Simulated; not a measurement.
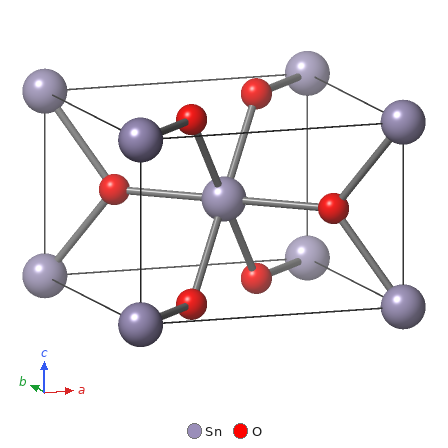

System: SnO₂, space group P4_2/mnm (No. 136). The picture shows the cell.

Structure:
```yaml
crystal:
  lattice:
    - [4.75982, 0.00000, 0.00000]
    - [0.00000, 4.76006, 0.00000]
    - [0.00000, 0.00000, 3.20071]
  atoms:
    - { symbol: Sn, position: [0.50000, 0.50000, 0.50000] }
    - { symbol: Sn, position: [0.00000, 0.00000, 0.00000] }
    - { symbol: O, position: [0.30586, 0.30596, 0.00000] }
    - { symbol: O, position: [0.80586, 0.19404, 0.50000] }
    - { symbol: O, position: [0.19414, 0.80596, 0.50000] }
    - { symbol: O, position: [0.69414, 0.69404, 0.00000] }
```

Method: all atoms of one element of a crystal moved along a line, all else fixed, by plane-wave density functional theory with PAW datasets, free energies less that of the undisturbed cell; scalar-relativistic. Level: r2SCAN, no spin polarisation.

| setting | value |
| --- | --- |
| wave cutoff | 500 eV |
| k mesh | 6×6×8 |
| occupations | Gaussian |
| smearing width | 0.05 eV |
| k shift | (0, 0, 0) (mesh steps) |
| start | relaxed |
| moved element | Sn |
| direction | (0.707, −0.7072, 0) (Cartesian unit vector) |

The points at displacement −0.375 and 0.5 follow from computed ones by symmetry.

What does the calculation give for the energy change against displacement? The displacement takes the values −0.500, −0.375, −0.250, 0.000, 0.125, 0.250, 0.375, 0.500 Å.

The energy rises on both sides of the starting structure, which is therefore the lowest of these points. The energy change is 5.61 eV/cell at displacement −0.500 Å and 5.61 eV/cell at 0.500 Å; the lowest computed point is at displacement 0.000 Å (0.00 eV/cell), in a single well. The harmonic force constant k (E = k x²/2 near the start) is 29.6 eV/Å².

```tsv
displacement (Å)	energy change (eV/cell)
-0.500	5.61
-0.375	2.65
-0.250	1.03
0.000	0.00
0.125	0.24
0.250	1.03
0.375	2.65
0.500	5.61
```

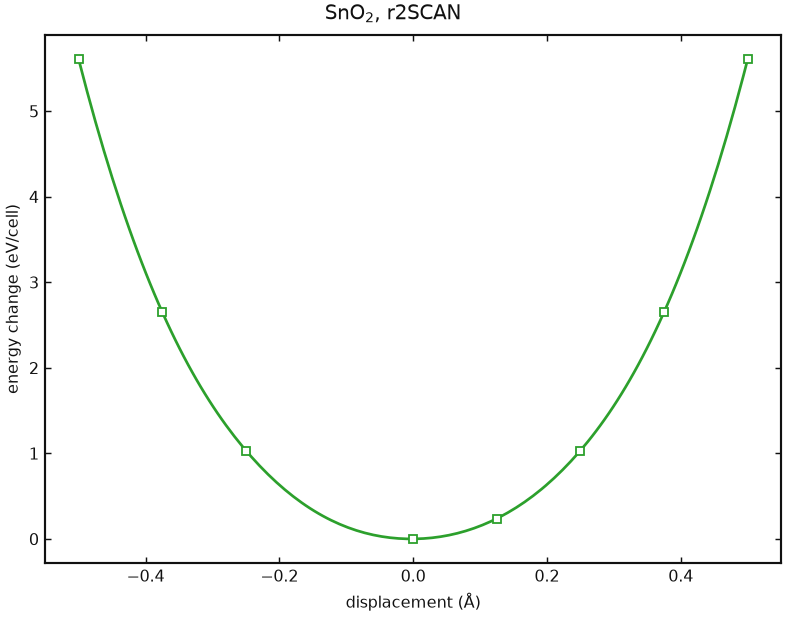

Run times: 6 of the runs behind this (r2SCAN single point; inputs of 6 atoms) needed 7.8 to 78 s of wall time each (median 75 s), on 1 to 2 threads of AMD EPYC 7R43 (Zen 3) or Intel Xeon at 2.5 GHz (Skylake/Cascade Lake). Launch command of the longest: `dft run input.yaml --threads 1 --pin off --max-ram 2560MiB --backend cpu --events-out ev --progress --plain --runs-dir out`. The hosts were shared with other jobs. The program was a development build.
